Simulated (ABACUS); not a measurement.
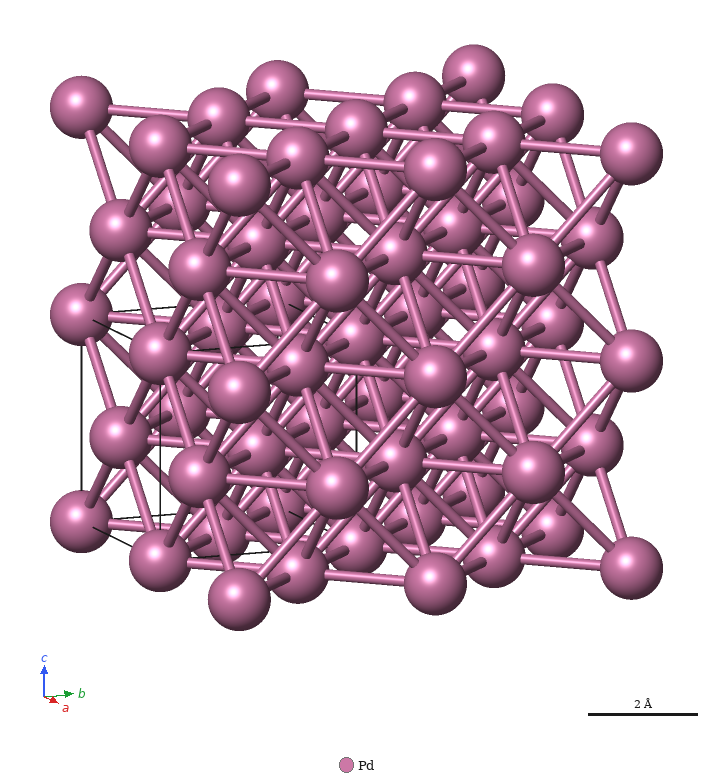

The input geometry (ball-and-stick view of the cell 4 times as large as that of the calculation, set on its symmetry axes, repeated 2 × 2 × 2, seen slightly off an axis).

**Electronic-structure run of Pd**

System: Pd (1 atom in the cell).
Method: Kohn-Sham DFT of a periodic cell, r2SCAN, SG15 ONCV 1.2 PBE, no spin polarisation (ABACUS 3.10.1).

The structure derives from an entry of the Crystallography Open Database. It belongs to a series of runs on one base structure; here: bands on the converged density.

## What the program printed
```
ABACUS v3.10.1

               Atomic-orbital Based Ab-initio Computation at UStc

 ------------------------------------------------------------------------------------

 READING GENERAL INFORMATION
                           global_out_dir = OUT.Pd/
                           global_in_card = INPUT
                               pseudo_dir = ./
                              orbital_dir = ./
                                    DSIZE = 4
                                    GSIZE = 1

 READING UNITCELL INFORMATION
                                    ntype = 1
                  lattice constant (Bohr) = 1.88973
              lattice constant (Angstrom) = 1

 READING ATOM TYPE 1
                               atom label = Pd
                      L=0, number of zeta = 2
                      L=1, number of zeta = 2
                      L=2, number of zeta = 2
                      L=3, number of zeta = 1
             number of atom for this type = 1

                        TOTAL ATOM NUMBER = 1
DIRECT COORDINATES
    atom                   x                   y                   z     mag                  vx                  vy                  vz
taud_Pd1            0.0000000000        0.0000000000        0.0000000000  0.0000        0.0000000000        0.0000000000        0.0000000000

                          Volume (Bohr^3) = 99.5382
                             Volume (A^3) = 14.75

 Lattice vectors: (Cartesian coordinate: in unit of a_0)
                   +0             +1.9465             +1.9465
              +1.9465                  +0             +1.9465
              +1.9465             +1.9465                  +0
 Reciprocal vectors: (Cartesian coordinate: in unit of 2 pi/a_0)
            -0.256871           +0.256871           +0.256871
            +0.256871           -0.256871           +0.256871
            +0.256871           +0.256871           -0.256871
 The esolver type has been set to : ksdft_lcao

                PAO radial cut off (Bohr) = 10

 Read in pseudopotential file is Pd_ONCV_PBE-1.2.upf
                     pseudopotential type = NC
          exchange-correlation functional = PBE
                 nonlocal core correction = 0
                        valence electrons = 18
                                     lmax = 2
                           number of zeta = 0
                     number of projectors = 6
                           L of projector = 0
                           L of projector = 0
                           L of projector = 1
                           L of projector = 1
                           L of projector = 2
                           L of projector = 2
 XC functional updated to : MGGA_X_R2SCAN+MGGA_C_R2SCAN
          exchange-correlation functional = MGGA_X_R2SCAN+MGGA_C_R2SCAN
     initial pseudo atomic orbital number = 0

 SETUP THE ELECTRONS NUMBER
            electron number of element Pd = 18
      total electron number of element Pd = 18
            AUTOSET number of electrons:  = 18
                           occupied bands = 9
                                   NLOCAL = 25
                                   NBANDS = 19
                                   NBANDS = 19
                                   NLOCAL = 25

%%%%%%%%%%%%%%%%%%%%%%%%%%%%%%%%%%%%%%%%%%%%%%%%%%%%%%%%%%%%%%%%%%%%%%%%%%%%%%%%%%%%%%%%%%%%%%%%%%%%%%%%%%
 Warning: the number of valence electrons in pseudopotential > 10 for Pd: [Kr] 4d10
 Pseudopotentials with additional electrons can yield (more) accurate outcomes, but may be less efficient.
 If you're confident that your chosen pseudopotential is appropriate, you can safely ignore this warning.
%%%%%%%%%%%%%%%%%%%%%%%%%%%%%%%%%%%%%%%%%%%%%%%%%%%%%%%%%%%%%%%%%%%%%%%%%%%%%%%%%%%%%%%%%%%%%%%%%%%%%%%%%%

 SETUP THE PLANE WAVE BASIS
 energy cutoff for charge/potential (unit:Ry) = 400
            fft grid for charge/potential = [ 36, 36, 36 ]
                        fft grid division = [ 3, 3, 3 ]
        big fft grid for charge/potential = [ 12, 12, 12 ]
                                     nbxx = 432
                                     nrxx = 11664

 SETUP PLANE WAVES FOR CHARGE/POTENTIAL
                    number of plane waves = 13539
                         number of sticks = 745

 PARALLEL PW FOR CHARGE/POTENTIAL
     PROC   COLUMNS(POT)             PW
        1            186           3384
        2            187           3388
        3            186           3384
        4            186           3383
 --------------- sum -------------------
        4            745          13539
                            number of |g| = 184
                                  max |g| = 36.1586
                                  min |g| = 0.197949

----------- Double Check Mixing Parameters Begin ------------
mixing_type: broyden
mixing_beta: 0.7
mixing_gg0: 1
mixing_gg0_min: 0.1
mixing_ndim: 8
----------- Double Check Mixing Parameters End ------------

 SETUP K-POINTS
                                    nspin = 1
                                   nkstot = 102
K-POINTS DIRECT COORDINATES
 KPOINTS    DIRECT_X    DIRECT_Y    DIRECT_Z  WEIGHT
       1  0.00000000  0.00000000  0.00000000  1.0000
       2  0.05000000  0.00000000  0.05000000  1.0000
       3  0.10000000  0.00000000  0.10000000  1.0000
       4  0.15000000  0.00000000  0.15000000  1.0000
       5  0.20000000  0.00000000  0.20000000  1.0000
       6  0.25000000  0.00000000  0.25000000  1.0000
       7  0.30000000  0.00000000  0.30000000  1.0000
       8  0.35000000  0.00000000  0.35000000  1.0000
       9  0.40000000  0.00000000  0.40000000  1.0000
      10  0.45000000  0.00000000  0.45000000  1.0000
      11  0.50000000  0.00000000  0.50000000  1.0000
      12  0.50000000  0.02500000  0.52500000  1.0000
      13  0.50000000  0.05000000  0.55000000  1.0000
      14  0.50000000  0.07500000  0.57500000  1.0000
      15  0.50000000  0.10000000  0.60000000  1.0000
      16  0.50000000  0.12500000  0.62500000  1.0000
      17  0.50000000  0.15000000  0.65000000  1.0000
      18  0.50000000  0.17500000  0.67500000  1.0000
      19  0.50000000  0.20000000  0.70000000  1.0000
      20  0.50000000  0.22500000  0.72500000  1.0000
      21  0.50000000  0.25000000  0.75000000  1.0000
      22  0.48750000  0.26250000  0.75000000  1.0000
      23  0.47500000  0.27500000  0.75000000  1.0000
      24  0.46250000  0.28750000  0.75000000  1.0000
      25  0.45000000  0.30000000  0.75000000  1.0000
      26  0.43750000  0.31250000  0.75000000  1.0000
      27  0.42500000  0.32500000  0.75000000  1.0000
      28  0.41250000  0.33750000  0.75000000  1.0000
      29  0.40000000  0.35000000  0.75000000  1.0000
      30  0.38750000  0.36250000  0.75000000  1.0000
[... 72 further k points ...]

           k-point number in this process = 102
       minimum distributed K point number = 102

[... K-POINTS CARTESIAN COORDINATES: 102 rows ...]

[... K-POINTS DIRECT COORDINATES: 102 rows ...]

 SETUP PLANE WAVES FOR WAVE FUNCTIONS
     energy cutoff for wavefunc (unit:Ry) = 100
              fft grid for wave functions = [ 36, 36, 36 ]
                    number of plane waves = 2229
                         number of sticks = 223

 PARALLEL PW FOR WAVE FUNCTIONS
     PROC   COLUMNS(POT)             PW
        1             55            557
        2             56            556
        3             56            558
        4             56            558
 --------------- sum -------------------
        4            223           2229

 SET NONLOCAL PSEUDOPOTENTIAL PROJECTORS
 max number of nonlocal projetors among all species is 6

 -------------------------------------------
 NONSELF-CONSISTENT
 -------------------------------------------

 SETUP SEARCHING RADIUS FOR PROGRAM TO SEARCH ADJACENT ATOMS
                  longest orb rcut (Bohr) = 7
   longest nonlocal projector rcut (Bohr) = 2.5
                     search radius (Bohr) = 19
              searching radius is (Bohr)) = 19
         searching radius unit is (Bohr)) = 1.89
                         PeriodicBoundary = 1
                        Radius(unit:lat0) = 10.1
                                   glayer = [ 6, 6, 6 ]
                             glayer_minus = [ 5, 5, 5 ]

Find the coordinate range of the input atom(unit:lat0).
                                  min_tau = [ -19.5, -19.5, -19.5 ]
                                  max_tau = [ 19.5, 19.5, 19.5 ]
                                BoxNumber = [ 11, 11, 11 ]

 SETUP EXTENDED REAL SPACE GRID FOR GRID INTEGRATION
                          real space grid = [ 36, 36, 36 ]
                 big cell numbers in grid = [ 12, 12, 12 ]
             meshcell numbers in big cell = [ 3, 3, 3 ]
                        extended fft grid = [ 20, 20, 20 ]
                dimension of extened grid = [ 53, 53, 53 ]
                            UnitCellTotal = 125
              Atom number in sub-FFT-grid = 1
    Local orbitals number in sub-FFT-grid = 25
                                ParaV.nnr = 42081
                                 init_chg = file
 try to read charge from file
 Read in the charge density: OUT.Pd//Pd-CHARGE-DENSITY.restart
 try to read kinetic energy density from file
 Read in the kinetic energy density: OUT.Pd//Pd-TAU-DENSITY.restart

 LCAO ALGORITHM --------------- ION=   1  ELEC=   1--------------------------------
[... levels at 102 k points of this process ...]

 Density error is 0.00000000000
----------------------------------------------------------
     Energy           Rydberg                 eV
----------------------------------------------------------
 E_KohnSham     -253.3146754682      -3446.5229733885
 E_KS(sigma->0) -253.3138915013      -3446.5123069711
 E_Harris       -253.3146754682      -3446.5229733885
 E_band         -10.6388065692       -144.7483892604
 E_one_elec     -76.4953989709       -1040.7732967876
 E_Hartree      50.0778231679        681.3437385198
 E_xc           -24.9714973026       -339.7546509065
 E_Ewald        -201.9240344288      -2747.3174313794
 E_entropy(-TS) -0.0015679339        -0.0213328349
 E_descf        0.0000000000         0.0000000000
 E_exx          0.0000000000         0.0000000000
 E_Fermi        1.5043284773         20.4674389551
----------------------------------------------------------

 charge density convergence is achieved
 final etot is -3446.5229734 eV
 EFERMI = 20.467438955 eV

 STATE ENERGY(eV) AND OCCUPATIONS    NSPIN == 1
 1/102 kpoint (Cartesian) = 0.0000 0.0000 0.0000 (417 pws)
       1       -66.5862      0.0196078
       2       -31.0843      0.0196078
       3       -31.0843      0.0196078
       4       -31.0843      0.0196078
       5        12.9002      0.0196078
       6        17.2523      0.0196078
       7        17.2523      0.0196078
       8        17.2523      0.0196078
       9        18.8935      0.0196078
      10        18.8935      0.0196078
      11        39.1615        0.00000
      12        45.1664        0.00000
      13        45.1664        0.00000
      14        45.1664        0.00000
      15        55.0705        0.00000
      16        55.0705        0.00000
      17        55.0705        0.00000
      18        64.8106        0.00000
      19        64.8106        0.00000

 2/102 kpoint (Cartesian) = 0.0000 0.025687 0.0000 (412 pws)
       1       -66.5844      0.0196078
       2       -31.0947      0.0196078
       3       -31.0882      0.0196078
       4       -31.0882      0.0196078
       5        13.0324      0.0196078
       6        17.1828      0.0196078
       7        17.3099      0.0196078
       8        17.3099      0.0196078
       9        18.8208      0.0196078
      10        18.9207      0.0196078
      11        39.3136        0.00000
      12        44.9870        0.00000
      13        45.1822        0.00000
      14        45.1822        0.00000
      15        54.5685        0.00000
      16        54.5685        0.00000
      17        55.2317        0.00000
      18        63.5500        0.00000
      19        65.4262        0.00000

 3/102 kpoint (Cartesian) = 0.0000 0.051374 0.0000 (420 pws)
       1       -66.5790      0.0196078
       2       -31.1247      0.0196078
       3       -31.0998      0.0196078
       4       -31.0998      0.0196078
       5        13.4209      0.0196078
       6        16.9855      0.0196078
       7        17.4808      0.0196078
       8        17.4808      0.0196078
       9        18.6215      0.0196078
      10        19.0005      0.0196078
      11        39.7462        0.00000
      12        44.4528        0.00000
      13        45.1220        0.00000
      14        45.1220        0.00000
      15        53.5666        0.00000
      16        53.5666        0.00000
      17        55.7233        0.00000
      18        61.5777        0.00000
      19        65.5963        0.00000

 4/102 kpoint (Cartesian) = 0.0000 0.077061 0.0000 (421 pws)
       1       -66.5707      0.0196078
       2       -31.1711      0.0196078
       3       -31.1177      0.0196078
       4       -31.1177      0.0196078
       5        14.0320      0.0196078
       6        16.6909      0.0196078
       7        17.7599      0.0196078
       8        17.7599      0.0196078
       9        18.3618      0.0196078
      10        19.1268      0.0196078
      11        40.3941        0.00000
      12        43.5958        0.00000
      13        44.6822        0.00000
      14        44.6822        0.00000
      15        52.9535        0.00000
      16        52.9535        0.00000
      17        56.5646        0.00000
      18        59.9708        0.00000
      19        63.5493        0.00000

 5/102 kpoint (Cartesian) = 0.0000 0.10275 0.0000 (424 pws)
       1       -66.5602      0.0196078
       2       -31.2289      0.0196078
       3       -31.1403      0.0196078
       4       -31.1403      0.0196078
       5        14.7576      0.0196078
       6        16.3390      0.0196078
       7        18.1367      0.0196078
       8        18.1367      0.0196078
       9        18.2037      0.0196078
      10        19.2896      0.0196078
      11        41.1651        0.00000
      12        42.5009        0.00000
      13        43.6332        0.00000
      14        43.6332        0.00000
      15        53.3005        0.00000
      16        53.3005        0.00000
      17        57.7749        0.00000
      18        58.9327        0.00000
      19        61.4501        0.00000

 6/102 kpoint (Cartesian) = 0.0000 0.12844 0.0000 (422 pws)
       1       -66.5487      0.0196078
       2       -31.2921      0.0196078
       3       -31.1652      0.0196078
       4       -31.1652      0.0196078
       5        15.2969      0.0196078
       6        15.9713      0.0196078
       7        18.5217      0.0196078
       8        18.5935      0.0196078
       9        18.5935      0.0196078
      10        19.4751      0.0196078
      11        41.2740        0.00000
      12        41.9604        0.00000
      13        42.1490        0.00000
      14        42.1490        0.00000
      15        54.6006        0.00000
      16        54.6006        0.00000
      17        58.1388        0.00000
      18        59.3481        0.00000
      19        59.5028        0.00000

[... levels at 96 further k points ...]

 --------------------------------------------
 !FINAL_ETOT_IS -3446.522973388544 eV
 --------------------------------------------

 Output bands in file: OUT.Pd/BANDS_1.dat
```

## Standard output
```
ABACUS v3.10.1

               Atomic-orbital Based Ab-initio Computation at UStc

 dft_functional readin is: MGGA_X_R2SCAN+MGGA_C_R2SCAN
 dft_functional in pseudopot file is: PBE
 Please make sure this is what you need

%%%%%%%%%%%%%%%%%%%%%%%%%%%%%%%%%%%%%%%%%%%%%%%%%%%%%%%%%%%%%%%%%%%%%%%%%%%%%%%%%%%%%%%%%%%%%%%%%%%%%%%%%
 Warning: the number of valence electrons in pseudopotential > 10 for Pd: [Kr] 4d10
 Pseudopotentials with additional electrons can yield (more) accurate outcomes, but may be less efficient.
 If you're confident that your chosen pseudopotential is appropriate, you can safely ignore this warning.
%%%%%%%%%%%%%%%%%%%%%%%%%%%%%%%%%%%%%%%%%%%%%%%%%%%%%%%%%%%%%%%%%%%%%%%%%%%%%%%%%%%%%%%%%%%%%%%%%%%%%%%%%

 UNIFORM GRID DIM        : 36 * 36 * 36
 UNIFORM GRID DIM(BIG)   : 12 * 12 * 12
func,idMGGA_X_R2SCAN 497
func,idMGGA_C_R2SCAN 498
 ---------------------------------------------------------
 ---------------------------------------------------------
 SPIN    KPOINTS         PROCESSORS  THREADS     NBASE
 1       102             4           4           25
 ---------------------------------------------------------
 Use Systematically Improvable Atomic bases
 ---------------------------------------------------------
 ELEMENT ORBITALS        NBASE       NATOM       XC
 Pd      2s2p2d1f-7au    25          1
 ---------------------------------------------------------
 Initial plane wave basis and FFT box
 ---------------------------------------------------------
 -------------------------------------------
 NONSELF-CONSISTENT :
 -------------------------------------------
 START CHARGE      : file
 ITER       ETOT/eV          EDIFF/eV         DRHO         DKIN     TIME/s
 GE1     -3.44652297e+03   0.00000000e+00   0.0000e+00   0.0000e+00   0.86
```

This output came from the following input.

## Input
```
INPUT_PARAMETERS
suffix              Pd
calculation         nscf
basis_type          lcao
pseudo_dir          ./
orbital_dir         ./
symmetry            -1
dft_functional      MGGA_X_R2SCAN+MGGA_C_R2SCAN
ecutwfc             100.0
pseudo_rcut         10
nspin               1
nbands              19
ks_solver           genelpa
smearing_method     fd
smearing_sigma      0.00367493
scf_thr             1e-07
scf_nmax            100
mixing_type         broyden
mixing_beta         0.7
mixing_tau          1
init_chg            file
out_band            1
```

## File STRU
```
ATOMIC_SPECIES
Pd 106.4200 Pd_ONCV_PBE-1.2.upf

NUMERICAL_ORBITAL
Pd_confined-atom_7au_2s2p2d1f.orb

LATTICE_CONSTANT
1.8897261246

LATTICE_VECTORS
0.0000000000 1.9465000000 1.9465000000
1.9465000000 0.0000000000 1.9465000000
1.9465000000 1.9465000000 0.0000000000

ATOMIC_POSITIONS
Direct

Pd
0.0
1
0.0000000000 0.0000000000 0.0000000000 1 1 1
```

## File KPT
```
K_POINTS
12
Line
0.00000000 0.00000000 0.00000000 10 // G
0.50000000 0.00000000 0.50000000 10 // X
0.50000000 0.25000000 0.75000000 10 // W
0.37500000 0.37500000 0.75000000 10 // K
0.00000000 0.00000000 0.00000000 10 // G
0.50000000 0.50000000 0.50000000 10 // L
0.62500000 0.25000000 0.62500000 10 // U
0.50000000 0.25000000 0.75000000 10 // W
0.50000000 0.50000000 0.50000000 10 // L
0.37500000 0.37500000 0.75000000 1 // K
0.62500000 0.25000000 0.62500000 10 // U
0.50000000 0.00000000 0.50000000 1 // X
```

Launch command:
```bash
OMP_NUM_THREADS=1 mpirun -np 4 abacus > log
```

## Key numbers

- outcome: converged
- space group (tolerance 0.01 Å): Fm-3m (225)
- electrons treated: 18
- Fermi energy of the self-consistent step: 20.204 eV
- hardware: 4 threads of Intel Xeon (Sapphire Rapids), 16 GiB of memory available, shared host
- wall time: 1.2 s (CPU time 4.5 s)
- peak memory: 0.36 GiB

## Notes

Points of doubt noted for this run: home made orbitals.
